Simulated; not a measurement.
# TaS2: geometry relaxation (part 2 of 2)

Continued. System: TaS2 (P-3m1, 3 atoms in the cell). Method: DFT PBE, spin-orbit coupling, plane waves, PAW; cutoff 420 eV, 12×12×6 k-mesh, Gaussian smearing of 0.05 eV. The structure derives from an entry of the Crystallography Open Database. It belongs to a series of runs on one base structure; here: volume × 0.960.

Geometry of the input (Å; fractional positions):
```
3.3553  0.0000  0.0000
-1.6776  2.9057  0.0000
0.0000  0.0000  6.6194
Ta 0.0000  0.0000  0.0000
S  0.3333  0.6667  0.2299
S  0.6667  0.3333  0.7701
```

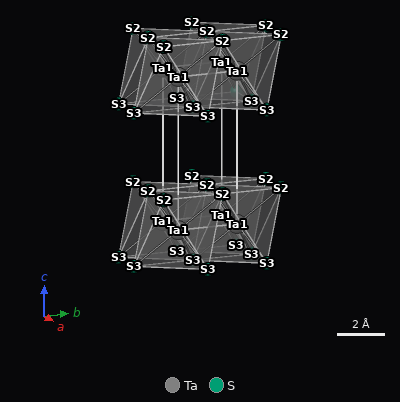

Figure 1. The geometry at step 1 of the log (polyhedral view of the cell of the calculation, seen slightly off an axis; polyhedra are completed across the faces of the cell; atoms are numbered from 1 in the order of the input).

**Log, continued**
```
SCF iter   1: F=—  HF=-11762.061237 eV  |F-HF|=—  |Δ(HF+E_count)|=         —  Δρ=2.51e-3  dr2=8.88e-3  dr2_m=4.71e-8  ethr=3.69e-5  |M|=1.52e-5 ∫|m|=1.41e-4 μB  |m|>n=0.0e0 m-floor=0.0e0 τ_xc=2.3e-11 mc-row=0.0e0  β_m=0.30  ⟨swp⟩=1.8  Hψ=16457  notcnv=0
preconditioner: auto → Kerker (q_TF=auto, 2.329 Å⁻¹)  [metal: Δε(μ)=0.004 eV  Ē_g=8.659 eV  σ=0.050 eV  W_gap=0.05  n_scr=10 (ndim 8)  ℏωp=19.1 eV  f_vac=0.069  D(μ)=1.79/eV (n_scr^D=10)]
spin=Noncollinear: Kerker preconditioning applied to the charge; magnetization (m_x, m_y, m_z) channels mix plain (no charge-response kernel on spin).
SCF iter   2: F=—  HF=-11762.060338 eV  |F-HF|=—  |Δ(HF+E_count)|=   9.00e-4  Δρ=1.64e-3  dr2=3.35e-3  dr2_m=2.34e-8  ethr=3.55e-5  |M|=1.14e-5 ∫|m|=9.13e-5 μB  |m|>n=0.0e0 m-floor=0.0e0 τ_xc=4.2e-10 mc-row=0.0e0  β_m=0.54  ⟨swp⟩=1.0  Hψ=3400  notcnv=0
SCF iter   3: F=—  HF=-11762.059743 eV  |F-HF|=—  |Δ(HF+E_count)|=   5.94e-4  Δρ=4.44e-4  dr2=2.18e-4  dr2_m=2.31e-9  ethr=1.34e-5  |M|=1.53e-5 ∫|m|=3.93e-5 μB  |m|>n=0.0e0 m-floor=0.0e0 τ_xc=6.1e-10 mc-row=0.0e0  β_m=0.73  ⟨swp⟩=1.6  Hψ=3544  notcnv=0
SCF iter   4: F=—  HF=-11762.059702 eV  |F-HF|=—  |Δ(HF+E_count)|=   4.19e-5  Δρ=1.07e-4  dr2=7.45e-6  dr2_m=4.47e-11  ethr=8.73e-7  |M|=8.30e-6 ∫|m|=1.13e-5 μB  |m|>n=0.0e0 m-floor=0.0e0 τ_xc=1.8e-11 mc-row=0.0e0  β_m=0.86  ⟨swp⟩=2.2  Hψ=4733  notcnv=0
SCF iter   5: F=—  HF=-11762.059705 eV  |F-HF|=—  |Δ(HF+E_count)|=   3.00e-6  Δρ=2.83e-5  dr2=6.74e-7  dr2_m=2.58e-12  ethr=2.98e-8  |M|=3.34e-6 ∫|m|=4.79e-6 μB  |m|>n=0.0e0 m-floor=0.0e0 τ_xc=1.6e-12 mc-row=0.0e0  β_m=0.93  ⟨swp⟩=2.2  Hψ=4890  notcnv=0
SCF iter   6: F=-11762.059705 eV  HF=-11762.059705 eV  |F-HF|=1.89e-8  |Δ(HF+E_count)|=   6.11e-7  Δρ=7.19e-6  dr2=7.11e-8  dr2_m=7.98e-13  ethr=1.20e-9  |M|=1.16e-6 ∫|m|=1.75e-6 μB  |m|>n=0.0e0 m-floor=0.0e0 τ_xc=3.6e-14 mc-row=0.0e0  ⟨swp⟩=6.2  Hψ=14132  notcnv=0
the starting moments were not kept: the SCF closed with an absolute magnetisation of 1.7e-6 μB, where they sum to 0.05 μB in size (1 site). That is at most 0.1 of that sum. Measured as dr2_m measures the in/out step, that magnetisation stands 3.8e-13 eV from none, at or under the dr2_threshold of 3.0e-7 eV: it is no larger than a step whose dr2_m would equal this threshold.
SCF 2 converged in 6 iterations: F = -11762.059705 eV  dr2 = 7.11e-8
relax step   2: F+E_penalty+E_count = -11762.05970513 eV  Δ(F+E_penalty+E_count) = -6.809e-3 eV  max|allowed force component| = 1.781e-1 eV/Å  Δτ_max = 0.0396 Å  P = -0.558 GPa  Ω = 64.536 Å³  energy of the carried Pulay correction = +3.035e-18 eV  fix = [volume]  reactions: volume -0.558 GPa  (6 SCF iters, dr2 threshold 3.00e-7 eV, accepted)
Basis set: ecut = 420 eV, 1257 PW (Γ), exchange–correlation on 48×48×90 points (8 copies of the dense FFT grid, shifted against one another)
Projection manifold: j_resolved (fully-relativistic pseudo-atomic orbitals)
iter 1 solved again at ethr=5.13e-7 eV; its pass at ethr=3.10e-3 eV (dr2=1.28e-4 eV) is discarded
SCF iter   1: F=—  HF=-11762.061905 eV  |F-HF|=—  |Δ(HF+E_count)|=         —  Δρ=4.65e-4  dr2=9.89e-5  dr2_m=6.68e-9  ethr=5.13e-7  |M|=8.60e-6 ∫|m|=4.30e-5 μB  |m|>n=0.0e0 m-floor=0.0e0 τ_xc=2.4e-11 mc-row=0.0e0  β_m=0.30  ⟨swp⟩=3.0  Hψ=17286  notcnv=0
preconditioner: auto → Kerker (q_TF=auto, 2.329 Å⁻¹)  [metal: Δε(μ)=0.010 eV  Ē_g=8.664 eV  σ=0.050 eV  W_gap=0.11  n_scr=10 (ndim 8)  ℏωp=19.1 eV  f_vac=0.075  D(μ)=1.72/eV (n_scr^D=10)]
spin=Noncollinear: Kerker preconditioning applied to the charge; magnetization (m_x, m_y, m_z) channels mix plain (no charge-response kernel on spin).
SCF iter   2: F=—  HF=-11762.061896 eV  |F-HF|=—  |Δ(HF+E_count)|=   8.18e-6  Δρ=3.52e-4  dr2=5.87e-5  dr2_m=3.68e-9  ethr=3.96e-7  |M|=6.88e-6 ∫|m|=3.42e-5 μB  |m|>n=0.0e0 m-floor=0.0e0 τ_xc=2.9e-11 mc-row=0.0e0  β_m=0.65  ⟨swp⟩=1.0  Hψ=3400  notcnv=0
SCF iter   3: F=—  HF=-11762.061887 eV  |F-HF|=—  |Δ(HF+E_count)|=   9.31e-6  Δρ=4.64e-5  dr2=2.67e-6  dr2_m=9.29e-12  ethr=2.35e-7  |M|=2.88e-6 ∫|m|=5.79e-6 μB  |m|>n=0.0e0 m-floor=0.0e0 τ_xc=4.3e-12 mc-row=0.0e0  β_m=0.77  ⟨swp⟩=2.3  Hψ=5012  notcnv=0
SCF iter   4: F=—  HF=-11762.061887 eV  |F-HF|=—  |Δ(HF+E_count)|=   3.13e-8  Δρ=2.21e-5  dr2=7.63e-7  dr2_m=2.30e-12  ethr=1.07e-8  |M|=1.57e-6 ∫|m|=2.60e-6 μB  |m|>n=0.0e0 m-floor=0.0e0 τ_xc=9.2e-13 mc-row=0.0e0  β_m=0.88  ⟨swp⟩=1.4  Hψ=3906  notcnv=0
SCF iter   5: F=-11762.061887 eV  HF=-11762.061887 eV  |F-HF|=5.45e-8  |Δ(HF+E_count)|=   7.44e-8  Δρ=7.38e-6  dr2=1.80e-7  dr2_m=2.34e-13  ethr=1.20e-9  |M|=3.73e-7 ∫|m|=6.12e-7 μB  |m|>n=0.0e0 m-floor=0.0e0 τ_xc=5.3e-15 mc-row=0.0e0  ⟨swp⟩=5.2  Hψ=12527  notcnv=0
the starting moments were not kept: the SCF closed with an absolute magnetisation of 6.1e-7 μB, where they sum to 0.05 μB in size (1 site). That is at most 0.1 of that sum. Measured as dr2_m measures the in/out step, that magnetisation stands 4.9e-14 eV from none, at or under the dr2_threshold of 3.0e-7 eV: it is no larger than a step whose dr2_m would equal this threshold.
SCF 3 converged in 5 iterations: F = -11762.061887 eV  dr2 = 1.80e-7
relax step   3: F+E_penalty+E_count = -11762.06188702 eV  Δ(F+E_penalty+E_count) = -2.182e-3 eV  max|allowed force component| = 2.102e-4 eV/Å  Δτ_max = 0.0092 Å  P = +0.129 GPa  Ω = 64.536 Å³  energy of the carried Pulay correction = -4.553e-18 eV  fix = [volume]  reactions: volume +0.129 GPa  (5 SCF iters, dr2 threshold 3.00e-7 eV, accepted)
Projection manifold: j_resolved (fully-relativistic pseudo-atomic orbitals)
Initial wavefunctions: pseudopotential atomic-orbital guess (no wavefunctions were taken with the density)
iter 1 solved again at ethr=8.69e-7 eV; its pass at ethr=3.10e-3 eV (dr2=2.17e-4 eV) is discarded
SCF iter   1: F=—  HF=-11762.061815 eV  |F-HF|=—  |Δ(HF+E_count)|=         —  Δρ=6.30e-5  dr2=2.48e-7  dr2_m=3.74e-13  ethr=8.69e-7  |M|=1.22e-7 ∫|m|=1.06e-6 μB  |m|>n=0.0e0 m-floor=0.0e0 τ_xc=6.1e-14 mc-row=0.0e0  β_m=0.30  ⟨swp⟩=3.0  Hψ=27099  notcnv=0
eigensolver tolerance schedule: the retry pair's looser diagonalisation over-reported the residual by 874.23 of it (diagonalisation noise at 0.32 of the residual, at the tolerance the schedule requests for it); recorded, not acted on — ethr = c·dr2/N_el stays at c = 1.0e-1
preconditioner: auto → Kerker (q_TF=auto, 2.329 Å⁻¹)  [metal: Δε(μ)=0.010 eV  Ē_g=8.665 eV  σ=0.050 eV  W_gap=0.11  n_scr=10 (ndim 8)  ℏωp=19.1 eV  f_vac=0.075  D(μ)=1.71/eV (n_scr^D=10)]
spin=Noncollinear: Kerker preconditioning applied to the charge; magnetization (m_x, m_y, m_z) channels mix plain (no charge-response kernel on spin).
SCF iter   2: F=—  HF=-11762.061853 eV  |F-HF|=—  |Δ(HF+E_count)|=   3.74e-5  Δρ=4.45e-5  dr2=1.50e-7  dr2_m=1.29e-13  ethr=9.92e-10  |M|=6.59e-7 ∫|m|=7.30e-7 μB  |m|>n=0.0e0 m-floor=0.0e0 τ_xc=5.3e-14 mc-row=0.0e0  β_m=0.65  ⟨swp⟩=2.4  Hψ=5543  notcnv=0
SCF iter   3: F=—  HF=-11762.061889 eV  |F-HF|=—  |Δ(HF+E_count)|=   3.57e-5  Δρ=3.77e-6  dr2=5.23e-8  dr2_m=2.32e-13  ethr=5.99e-10  |M|=1.75e-7 ∫|m|=3.65e-7 μB  |m|>n=0.0e0 m-floor=0.0e0 τ_xc=2.2e-13 mc-row=0.0e0  β_m=0.71  ⟨swp⟩=2.0  Hψ=4639  notcnv=0
SCF iter   4: F=—  HF=-11762.061889 eV  |F-HF|=—  |Δ(HF+E_count)|=   7.16e-7  Δρ=6.60e-6  dr2=1.84e-8  dr2_m=9.62e-14  ethr=2.09e-10  |M|=2.82e-7 ∫|m|=3.65e-7 μB  |m|>n=0.0e0 m-floor=0.0e0 τ_xc=1.2e-13 mc-row=0.0e0  β_m=0.86  ⟨swp⟩=2.1  Hψ=4103  notcnv=0
SCF iter   5: F=-11762.061890 eV  HF=-11762.061890 eV  |F-HF|=2.91e-10  |Δ(HF+E_count)|=   7.22e-7  Δρ=4.82e-7  dr2=1.29e-10  dr2_m=7.03e-15  ethr=2.40e-12  |M|=1.14e-7 ∫|m|=1.41e-7 μB  |m|>n=0.0e0 m-floor=0.0e0 τ_xc=5.4e-16 mc-row=0.0e0  ⟨swp⟩=4.1  Hψ=14371  notcnv=0
the starting moments were not kept: the SCF closed with an absolute magnetisation of 1.4e-7 μB, where they sum to 0.05 μB in size (1 site). That is at most 0.1 of that sum. Measured as dr2_m measures the in/out step, that magnetisation stands 2.7e-15 eV from none, at or under the dr2_threshold of 6.0e-10 eV: it is no larger than a step whose dr2_m would equal this threshold.
SCF 4 converged in 5 iterations: F = -11762.061890 eV  dr2 = 1.29e-10
relax step   4: F+E_penalty+E_count = -11762.06188994 eV  Δ(F+E_penalty+E_count) = -2.924e-6 eV  max|allowed force component| = 3.830e-4 eV/Å  Δτ_max = 0.0000 Å  P = +0.128 GPa  Ω = 64.536 Å³  fix = [volume]  reactions: volume +0.128 GPa  stress off target by 7.21e-2 GPa on what of the cell is left free  SCF on the basis re-selected at this cell (its energy is not comparable with the rows above)  (5 SCF iters)
basis re-selected at this cell: Δ(F+E_penalty+E_count) = -2.924e-6 eV, ΔP = -0.001 GPa vs the last step (what re-selecting the basis moved, of the pressure what is left beyond the Pulay correction that the steps carried, after the strain that the cell walked since its last selection, with what the two solves' SCF thresholds leave and, on support functions, any second-order correction that the steps lacked; it is no measure of the basis error at this ecutwfc). This SCF's stress stands 7.21e-2 GPa from its target on what of the cell is left free (relax.cell.stress_tol is 1.00e-1 GPa) and its largest allowed force component is 3.83e-4 eV/Å (relax.f_tol is 1.00e-2 eV/Å): within both
SCF converged after 5 iterations
Magnetization: |M| = 0.0000 μB,  M = (+0.0000, +0.0000, +0.0000) μB
Absolute magnetization: 0.0000 μB (∫|m|, with the PAW one-centre terms)
  site 0: m = (+0.0000, +0.0000, +0.0000) μB, |m| = 0.0000 μB  (R = 1.02 Å)
  site 1: m = (+0.0000, -0.0000, +0.0000) μB, |m| = 0.0000 μB  (R = 1.02 Å)
  site 2: m = (-0.0000, +0.0000, +0.0000) μB, |m| = 0.0000 μB  (R = 1.02 Å)
Free energy (F): -11762.061890 eV
Harris-Foulkes:  -11762.061890 eV  (|F-HF|=2.91e-10)
Internal energy: -11762.059747 eV  (E = F + TS)
E sigma→0 (E₀):  -11762.060818 eV
Entropy (-TS):   -0.002143 eV (-0.714 meV/atom)
Fermi energy:    8.881496 eV
--- Per-component energies (eV) ---
  E_band       = -231.727259
  E_kinetic    = 578.658901
  E_local      = -1725.480917  (includes V_loc(G=0)·N_el)
  E_nonlocal   = 67.621627
  E_hartree    = 674.258083
  E_xc         = -412.377576
  E_vxc        = -378.702894  (∫ρ·V_xc dr)
  E_paw        = -9616.515910  (= ΣΔE_a)
  E_vpaw       = -122.340580  (= ΣTr[D̂ρ^β])
  E_aug_tail   = 0.000138  (compensation charges beyond the density's cutoff)
  E_ewald      = -1328.224094
  E_smearing   = -0.002143  (= −TS)
  E_closure    = -0.000000  (closes the sum)
  Σ components = -11762.061890   (vs F -11762.061890, Δ=0.00e0)
--- Forces (eV/Å), atoms counted from 1 ---
  atom   1  Ta     0.00000000     0.00000000     0.00000000
  atom   2  S     -0.00000000    -0.00000000    -0.00038301
  atom   3  S     -0.00000000     0.00000000     0.00038301
  max |Σ_I F_I| component: 1.73e-18 eV/Å
--- Stress (GPa, compression-positive) ---
        0.092157       0.000000      -0.000000
        0.000000       0.092157       0.000000
       -0.000000       0.000000       0.200323
  P = ⅓ Tr σ = 0.1282 GPa (1.282 kbar)
--- Band table (eV; the first three rows and the last of 100) ---
  k-point 0: bands = ["-59.8616", "-59.8616", "-32.7306", "-32.7306", "-24.0194", "-24.0194", "-23.9789", "-23.9789", "-5.8624", "-5.8624", "-4.2814", "-4.2814", "2.3915", "2.3915", "4.9745", "4.9745", "5.0660", "5.0660", "6.9142", "6.9142", "8.0364", "8.0364", "8.1661", "8.1661", "8.8017", "8.8017", "8.9913", "8.9913", "9.2055", "9.2055", "12.7513", "12.7513", "12.7906", "12.7906"]
  k-point 1: bands = ["-59.8616", "-59.8616", "-32.7306", "-32.7306", "-24.0195", "-24.0195", "-23.9789", "-23.9789", "-5.8409", "-5.8409", "-4.3224", "-4.3224", "2.5156", "2.5156", "4.9766", "4.9766", "5.0682", "5.0682", "6.5659", "6.5659", "8.0237", "8.0237", "8.1555", "8.1555", "8.8864", "8.8864", "8.9894", "8.9894", "9.3523", "9.3523", "12.7834", "12.7834", "12.8229", "12.8229"]
  k-point 2: bands = ["-59.8616", "-59.8616", "-32.7306", "-32.7306", "-24.0195", "-24.0195", "-23.9789", "-23.9789", "-5.7947", "-5.7947", "-4.4067", "-4.4067", "2.8010", "2.8010", "4.9806", "4.9806", "5.0726", "5.0726", "5.9575", "5.9575", "8.0019", "8.0019", "8.1345", "8.1345", "8.9327", "8.9327", "8.9857", "8.9857", "9.6301", "9.6301", "12.8486", "12.8486", "12.8881", "12.8881"]
  k-point 99: bands = ["-59.8487", "-59.8487", "-32.7872", "-32.7872", "-24.2176", "-24.2176", "-24.0442", "-24.0442", "-3.9666", "-3.9666", "-3.8704", "-3.8704", "3.4934", "3.4934", "3.5394", "3.5394", "3.7113", "3.7113", "5.2376", "5.2376", "5.3162", "5.3162", "5.3821", "5.3821", "10.1711", "10.1711", "10.1910", "10.1910", "10.5123", "10.5123", "13.5241", "13.5241", "13.5554", "13.5554"]
--- Relaxed structure (3 steps of the walk, 3 accepted, 1 SCFs on fresh bases) ---
  F+E_penalty+E_count = -11762.06188994 eV   max|allowed force component| = 3.830e-4 eV/Å   (the final SCF, on the basis selected at the relaxed cell)
  cell:  # Å, volume = 64.5365 Å³
    - [3.3758167622327173, 0.0, 0.0]
    - [-1.6879083811163587, 2.9235430746148654, -1.1626479553286855e-34]
    - [0.0, -2.64857262571868e-34, 6.539083919576764]
  atoms:
    - { symbol: Ta, position: [3.84167215382978e-35, 7.364454091257882e-35, -2.5737787947340145e-85] }
    - { symbol: S, position: [0.3333333333333333, 0.6666666666666666, 0.23445631896449382] }
    - { symbol: S, position: [0.6666666666666666, 0.3333333333333333, 0.7655436810355061] }
--- Löwdin populations: 3 sites ---
  site symbol       q [e]
     0     Ta     12.3791
     1      S      6.2098
     2      S      6.2098
  spilling = 0.008051 (of n_electrons = 25.000000)
```

**Trajectory as extended XYZ (Å, eV, eV/Å), 4 frames, from step=1 to step=4**
```
3
Lattice="3.3553 0.0000 0.0000 -1.6776 2.9057 0.0000 0.0000 0.0000 6.6194" Properties=species:S:1:pos:R:3:forces:R:3 step=1 energy=-11762.05290 pressure_GPa=2.44
Ta    0.0000    0.0000    0.0000    0.0000   0.0000   0.0000
S     0.0000    1.9372    1.5216    0.0000   0.0000   0.3231
S     1.6776    0.9686    5.0979    0.0000   0.0000  -0.3231
3
Lattice="3.3701 0.0000 0.0000 -1.6850 2.9186 0.0000 0.0000 0.0000 6.5615" Properties=species:S:1:pos:R:3:forces:R:3 step=2 energy=-11762.05970 pressure_GPa=-0.56
Ta    0.0000    0.0000    0.0000    0.0000   0.0000   0.0000
S     0.0000    1.9457    1.5475    0.0000   0.0000  -0.1781
S     1.6850    0.9729    5.0140    0.0000   0.0000   0.1781
3
Lattice="3.3758 0.0000 0.0000 -1.6879 2.9235 0.0000 0.0000 0.0000 6.5391" Properties=species:S:1:pos:R:3:forces:R:3 step=3 energy=-11762.06189 pressure_GPa=0.13
Ta    0.0000    0.0000    0.0000    0.0000   0.0000   0.0000
S     0.0000    1.9490    1.5331    0.0000   0.0000  -0.0002
S     1.6879    0.9745    5.0060    0.0000   0.0000   0.0002
3
Lattice="3.3758 0.0000 0.0000 -1.6879 2.9235 0.0000 0.0000 0.0000 6.5391" Properties=species:S:1:pos:R:3:forces:R:3 step=4 energy=-11762.06189 pressure_GPa=0.13
Ta    0.0000    0.0000    0.0000    0.0000   0.0000   0.0000
S     0.0000    1.9490    1.5331    0.0000   0.0000  -0.0004
S     1.6879    0.9745    5.0060    0.0000   0.0000   0.0004
```

**Key numbers**

| quantity | value |
| --- | --- |
| outcome | converged |
| space group (tolerance 0.01 Å) | P-3m1 (164) |
| electrons treated | 25 |
| free energy | −11762.0619 eV |
| Fermi energy | 8.881 eV |
| gap on the k-point mesh | none (metallic) |
| net moment of the cell | 0.00 μB |
| integrated absolute moment | 0.00 μB |
| pressure | 0.13 GPa |
| final volume | 64.54 Å³ |
| largest force (length of the vector) at the end | under 0.001 eV/Å |
| final cell | a = 3.376 Å, b = 3.376 Å, c = 6.539 Å, α = 90.00°, β = 90.00°, γ = 120.00° |
| hardware | 4 threads of Arm Neoverse V1, 24 GiB of memory available, shared host |
| wall time | 80 s (CPU time 5.2 min) |
| peak memory | 0.81 GiB |

**Remarks**

The program warns: starting moments were lost or changed.
